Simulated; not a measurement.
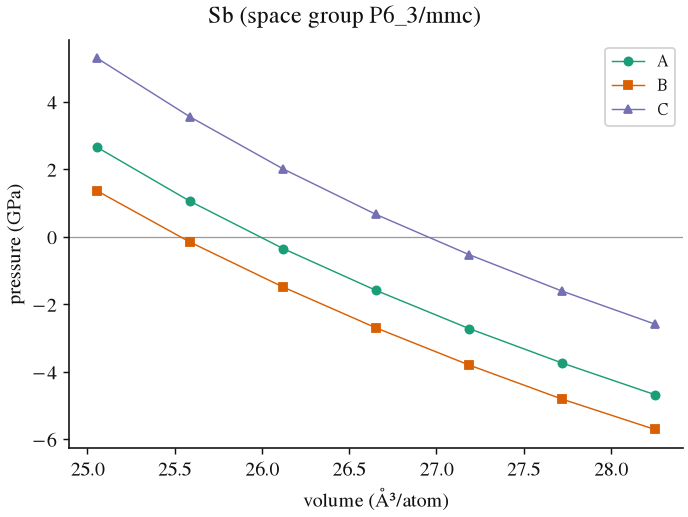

The figure shows the pressure against volume, with one curve for each functional, for Sb (space group P6_3/mmc). The labels are replaced by letters. In alphabetical order the cases are: LDA; PBEsol; r2SCAN.

Method: plane-wave DFT, no spin polarisation; energies at scaled volumes of the given cell, shape and fractions fixed, counted from the fit's minimum, third-order Birch-Murnaghan fit. All runs: no spin polarisation.

k mesh 9×9×5; occupations Fermi–Dirac; smearing width 0.05 eV; potentials built-in PAW.

**Which letter stands for which functional?**

A: PBEsol; B: LDA; C: r2SCAN.

Keep in mind: the atomic fractions, and in a volume scan the shape, are frozen while scaling, which makes layered, chain and framework solids too stiff.

Timing: 24 timed runs behind this (inputs of 2 atoms) took 1.3 to 31 s of wall time each (median 2.8 s), on 2 threads of Arm Neoverse V1. The hosts were shared with other jobs. The program was a development build.
